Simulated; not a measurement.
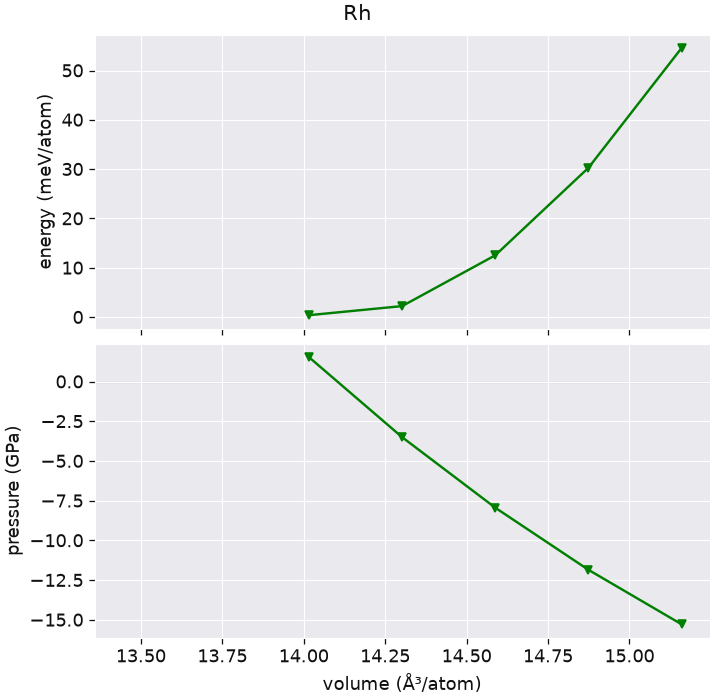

The plot gives the computed energy and pressure against volume for Rh, space group P6_3/mmc (No. 194).

Cell as given: a = 2.731 Å, b = 2.731 Å, c = 4.428 Å, α = 90.00°, β = 90.00°, γ = 120.00°; 2 atoms.

Calculation: all-electron LAPW DFT, no spin polarisation; energies at scaled volumes of the given cell, shape and fractions fixed, counted from the fit's minimum, third-order Birch-Murnaghan fit. Level: PBE.

- k mesh: 11×11×6
- occupations: Fermi–Dirac
- smearing width: 0.05 eV
- potentials: all electron LAPW, scalar relativistic
- program settings: basis error eV/atom 0.0005

The points at volume 13.44 Å³/atom and 13.73 Å³/atom are left out of the plot. What values does the calculation give there?

```
volume (Å³/atom)  energy (meV/atom)  pressure (GPa)
           13.44              26.73           13.72
           13.73               8.13            7.25
```

Keep in mind: the atomic fractions, and in a volume scan the shape, are frozen while scaling, which makes layered, chain and framework solids too stiff.

Cost: the PBE equation of state behind this (2 atoms in its input) took 1.9 min (wall time) on one thread of Intel Xeon Platinum 8488C (Sapphire Rapids). The host was shared with other jobs. The program was a development build.
